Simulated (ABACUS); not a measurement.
# ScS (Fm-3m) in ABACUS: notebook, part 2 of 2

ABACUS 3.10.1. The steps go on from the part before.

## 3. Single point, PBE (atoms moved at random, drawn with an rms of 0.05 Å)

File INPUT:

```
INPUT_PARAMETERS
suffix              ScS
calculation         scf
basis_type          lcao
pseudo_dir          ./
orbital_dir         ./
symmetry            1
dft_functional      pbe
ecutwfc             100
pseudo_rcut         10
nspin               1
nbands              13
ks_solver           genelpa
smearing_method     fd
smearing_sigma      0.00367493
scf_thr             1e-07
scf_nmax            100
mixing_type         broyden
mixing_beta         0.7
cal_force           1
cal_stress          1
out_mul             1
out_chg             1
out_pot             2
out_elf             1
```

File STRU:

```
ATOMIC_SPECIES
Sc 44.9559 Sc.upf
S 32.0600 S.upf

NUMERICAL_ORBITAL
Sc_confined-atom_8au_3s2p2d1f.orb
S_confined-atom_7au_2s2p1d.orb

LATTICE_CONSTANT
1.8897261246

LATTICE_VECTORS
0.0000000000 2.5830000000 2.5830000000
2.5830000000 0.0000000000 2.5830000000
2.5830000000 2.5830000000 0.0000000000

ATOMIC_POSITIONS
Direct

Sc
0.0
1
0.4977800000 0.5023310000 0.5150290000 1 1 1

S
0.0
1
-0.0024140000 0.0067770000 -0.0065100000 1 1 1
```

File KPT:

```
K_POINTS
0
Gamma
9 9 9 0 0 0
```

Potentials or basis: PseudoDojo NC SR 0.4.1 PBE standard, DZP LCAO (the cutoffs set its grid).

Command:

```bash
> OMP_NUM_THREADS=1 mpirun -np 4 abacus > log
```

It converged, with:

* Free energy: -1620.8772 eV
* Pressure: 4.0 GPa
* Largest force: 0.539 eV/Å
* Band gap on the k mesh: none (metal or under the smearing width)
* Mulliken charges: Sc +0.28; S -0.28 e

Forces in eV/Å, atoms in the order of the input:
```
Sc  -0.329 -0.420  0.081
S    0.329  0.420 -0.081
```

Stress tensor (GPa, compression positive):
```
 4.06 -0.08  0.02
-0.08  4.30  0.02
 0.02  0.02  3.68
```

Levels at points of the mesh, in eV from the Fermi level:
```
           k point  band 6  band 7  band 8  band 9  band 10  band 11
(0.00, 0.00, 0.00)   -3.04   -3.04   -3.03   -0.32    -0.29    -0.27
```

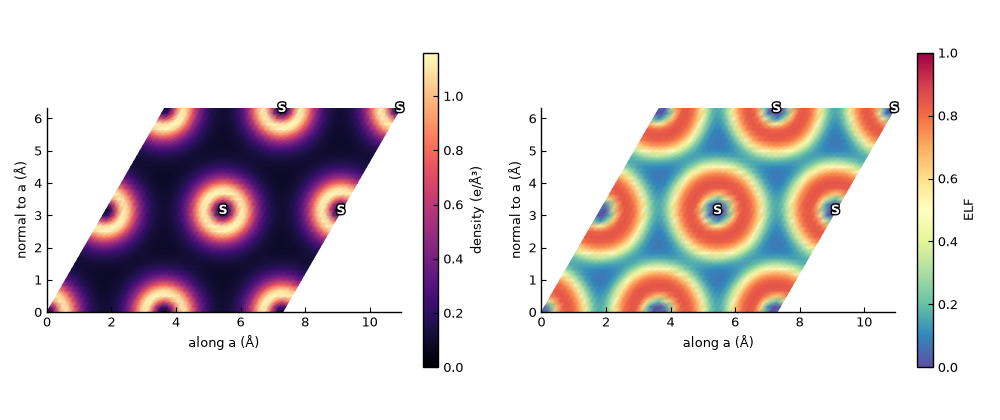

Density (left) and ELF (right) in the ac plane at y = 0.007 (fractional), which holds S. Only atoms in the plane are labelled. Both are smooth PAW fields of the valence electrons: close to the nuclei they are not physical.

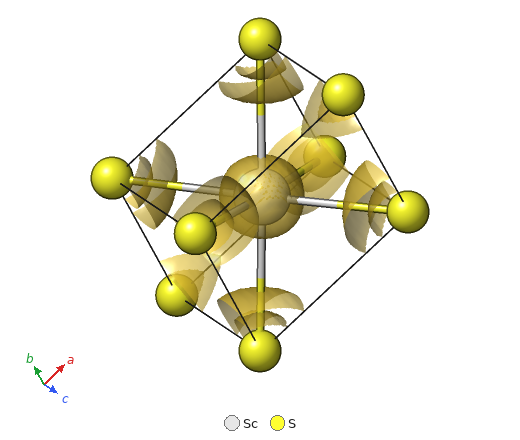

Surface of ELF = 0.80, just under the lower of the main maxima, in one cell; it is cut at the cell's faces.

The highest ELF values outside the cores: 0.86 in the shell around S, 0.8 Å from S.

Caveat: the atomic orbitals were generated for these runs and aren't a published set; Mulliken charges move with the basis; the basis of atomic orbitals isn't converged, which shifts pressures, moduli and gaps; an odd number of electrons without spin polarisation forces a metal; a magnetic or distorted state may lie lower.

## 4. Single point, PBE

INPUT, as its differences from that of step 3:

```diff
@@ -22,4 +22 @@
 out_mul             1
-out_chg             1
-out_pot             2
-out_elf             1
```

File STRU:

```
ATOMIC_SPECIES
Sc 44.9559 Sc.upf
S 32.0600 S.upf

NUMERICAL_ORBITAL
Sc_confined-atom_8au_4s3p3d1f.orb
S_confined-atom_7au_3s3p2d1f.orb

LATTICE_CONSTANT
1.8897261246

LATTICE_VECTORS
0.0000000000 2.5830000000 2.5830000000
2.5830000000 0.0000000000 2.5830000000
2.5830000000 2.5830000000 0.0000000000

ATOMIC_POSITIONS
Direct

Sc
0.0
1
0.5000000000 0.5000000000 0.5000000000 1 1 1

S
0.0
1
0.0000000000 0.0000000000 0.0000000000 1 1 1
```

KPT is that of step 3.

Potentials or basis: PseudoDojo NC SR 0.4.1 PBE standard, TZDP LCAO (the cutoffs set its grid).

Command:

```bash
> OMP_NUM_THREADS=1 mpirun -np 4 abacus > log
```

running log:

```text
ABACUS v3.10.1

               Atomic-orbital Based Ab-initio Computation at UStc

 ------------------------------------------------------------------------------------

 READING GENERAL INFORMATION
                           global_out_dir = OUT.ScS/
                           global_in_card = INPUT
                               pseudo_dir = ./
                              orbital_dir = ./
                                    DSIZE = 4
                                    GSIZE = 1

 READING UNITCELL INFORMATION
                                    ntype = 2
                  lattice constant (Bohr) = 1.88973
              lattice constant (Angstrom) = 1

 READING ATOM TYPE 1
                               atom label = Sc
                      L=0, number of zeta = 4
                      L=1, number of zeta = 3
                      L=2, number of zeta = 3
                      L=3, number of zeta = 1
             number of atom for this type = 1

 READING ATOM TYPE 2
                               atom label = S
                      L=0, number of zeta = 3
                      L=1, number of zeta = 3
                      L=2, number of zeta = 2
                      L=3, number of zeta = 1
             number of atom for this type = 1

[... 351 lines left out ...]

 charge density convergence is achieved
 final etot is -1620.9455003 eV
 EFERMI = 12.498015584 eV

 STATE ENERGY(eV) AND OCCUPATIONS    NSPIN == 1
 1/35 kpoint (Cartesian) = 0.0000 0.0000 0.0000 (965 pws)
       1       -37.8108     0.00274348
       2       -16.4196     0.00274348
       3       -16.4196     0.00274348
       4       -16.4196     0.00274348
       5       -3.11042     0.00274348
       6        9.49709     0.00274348
       7        9.49709     0.00274348
       8        9.49709     0.00274348
       9        12.1838     0.00273838
      10        12.1838     0.00273838
      11        12.1838     0.00273838
      12        12.6851    6.35868e-05
      13        12.6851    6.35868e-05
[... 61 lines left out ...]
 6/35 kpoint (Cartesian) = 0.0000 0.0000 0.043016 (976 pws)
       1       -37.8081      0.0164609
       2       -16.4419      0.0164609
       3       -16.4268      0.0164609
       4       -16.4268      0.0164609
       5       -2.93226      0.0164609
       6        8.30921      0.0164609
       7        9.16270      0.0164609
       8        9.16270      0.0164609
       9        11.8941      0.0164608
      10        12.7784    6.01745e-05
      11        12.8124    3.05359e-05
      12        12.8124    3.05359e-05
      13        13.5439    1.35641e-11

[... levels at 29 further k points ...]

 correction force for each atom along direction 1 is 1.07857e-13
 correction force for each atom along direction 2 is 1.63040e-13
 correction force for each atom along direction 3 is 2.00623e-13
------------------------------------------------------------------------------------------
 TOTAL-FORCE (eV/Angstrom)
------------------------------------------------------------------------------------------
                       Sc1         0.0000000000         0.0000000000         0.0000000000
                        S1         0.0000000000         0.0000000000         0.0000000000
------------------------------------------------------------------------------------------

----------------------------------------------------------------
 TOTAL-STRESS (KBAR)
----------------------------------------------------------------
        33.8220124539        -0.0000000000        -0.0000000000
        -0.0000000000        33.8220124539        -0.0000000000
         0.0000000000         0.0000000000        33.8220124539
----------------------------------------------------------------
 TOTAL-PRESSURE: 33.822012 KBAR

 --------------------------------------------
 !FINAL_ETOT_IS -1620.9455003236801076 eV
 --------------------------------------------
```

Hardware: 4 MPI ranks of AMD EPYC 7B13 (Zen 3), shared host.

Results:

```yaml
Free_energy: -1620.9455 eV
Pressure: 3.4 GPa
Band_gap_on_the_k_mesh: none (metal or under the smearing width)
Mulliken_charges: Sc +0.06; S -0.06 e
```

Caveat: the atomic orbitals were generated for these runs and aren't a published set; Mulliken charges move with the basis; the basis of atomic orbitals isn't converged, which shifts pressures, moduli and gaps; an odd number of electrons without spin polarisation forces a metal; a magnetic or distorted state may lie lower.

## 5. Overview

| potentials or basis | cell | gap on the mesh (eV) | pressure (GPa) |
| --- | --- | --- | --- |
| PseudoDojo NC SR 0.4.1 PBE standard, DZP LCAO (the cutoffs set its grid) | as given | none | 3.7 |
| PseudoDojo NC SR 0.4.1 PBE standard, DZP LCAO (the cutoffs set its grid) | atoms moved at random, drawn with an rms of 0.05 Å | none | 4.0 |
| PseudoDojo NC SR 0.4.1 PBE standard, TZDP LCAO (the cutoffs set its grid) | as given | none | 3.4 |

Alike in all rows: task single point; level PBE; no spin polarisation; k mesh 9 × 9 × 9; cutoff (eV) 1361; smearing fermi-dirac 0.05 eV.

Caveats: the atomic orbitals were generated for these runs and aren't a published set; the basis of atomic orbitals isn't converged, which shifts pressures, moduli and gaps; an odd number of electrons without spin polarisation forces a metal; a magnetic or distorted state may lie lower.

Absolute energies hang on the potentials; compare differences alone.
